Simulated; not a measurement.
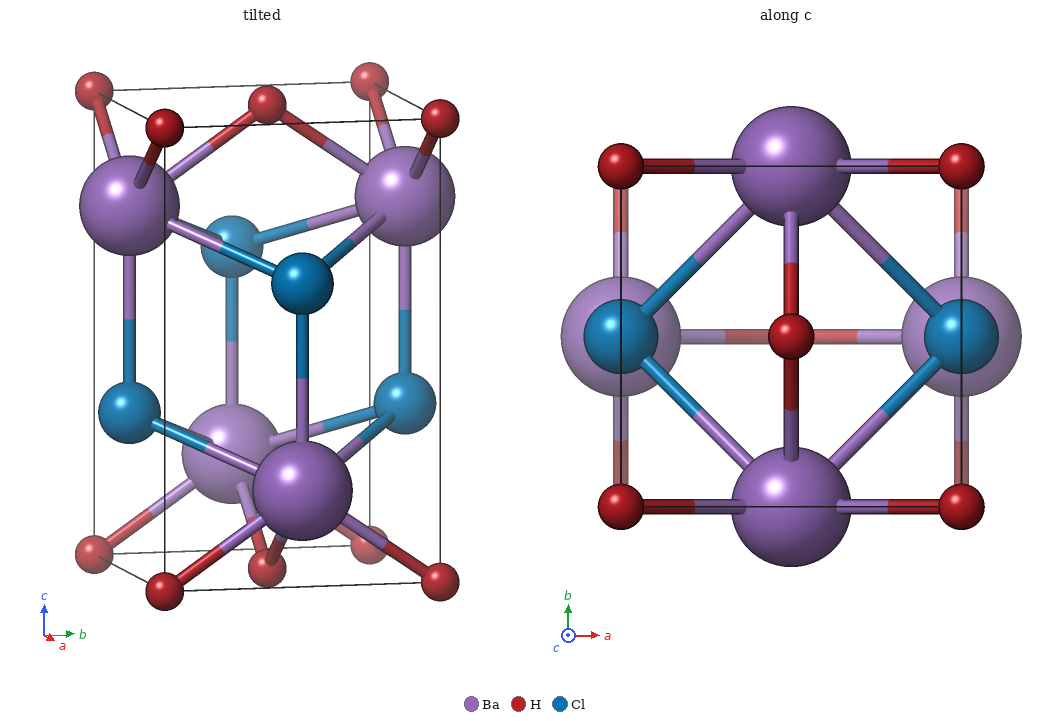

Ball-and-stick representation of a periodic structure, projected slightly off an axis and along the c axis. One conventional unit cell is framed, with atoms on its boundary repeated.

BaHCl, PbFCl type, space group P4/nmm (No. 129), a = 4.400 Å, b = 4.400 Å, c = 7.238 Å, α = 90.00°, β = 90.00°, γ = 90.00°. The model was built from a structure as deposited in the Crystallography Open Database. Earlier steps of the study may have refined or changed the cell and positions. It was run through an electronic-structure code as a DFT input.

This one geometry was computed with an electronic-structure code (DFT, plane waves, PAW) at six levels of theory: dielectric-dependent PBE0 (fraction 1/eps_inf of PBE), r2SCAN, PBE with spin-orbit coupling, PBE0, HSE06 and PBE. It was relaxed beforehand with r2SCAN.

**How does the band gap change with the level of theory?**

PBE with spin-orbit coupling: a gap of 3.41 eV, direct; PBE: a gap of 3.41 eV, direct; r2SCAN: a gap of 3.79 eV, direct; HSE06: a gap of 4.52 eV, direct; PBE0: a gap of 5.25 eV, direct; dielectric-dependent PBE0 (fraction 1/eps_inf of PBE): a gap of 5.46 eV, direct.

**Collect the results in a table.**

| level | cutoff (eV) | k-mesh of the run's cell | gap (eV) | pressure (GPa) |
| --- | --- | --- | --- | --- |
| dielectric-dependent PBE0 (fraction 1/eps_inf of PBE) | 420 | 4×4×2 | 5.46 | 0.0 |
| r2SCAN | 500 | 6×6×4 | 3.79 | 0.0 |
| PBE with spin-orbit coupling | 420 | 6×6×4 | 3.41 | 0.4 |
| PBE0 | 420 | 4×4×2 | 5.25 | 0.0 |
| HSE06 | 420 | 4×4×2 | 4.52 | 0.1 |
| PBE | 420 | 6×6×4 | 3.41 | 0.4 |

Gaps are taken on the k-mesh, the band path or extra points of each run.

Time and hardware: 6 timed runs behind this (inputs of 6 atoms) took 4.8 to 55 s of wall time each (median 37 s), on 2 threads of AMD EPYC 7R13 (Zen 3), plus one NVIDIA H100 GPU for 4 of the runs. Among them: PBE band structure, 4.8 s on 2 threads; r2SCAN single point, 6.1 s on 2 threads; HSE06 single point, 39 s on one NVIDIA H100 GPU, with 2 threads; PBE0 single point, 55 s on one NVIDIA H100 GPU, with 2 threads. The times give a sense of scale, and aren't a controlled comparison. The hosts were shared with other jobs. The program was a development build.
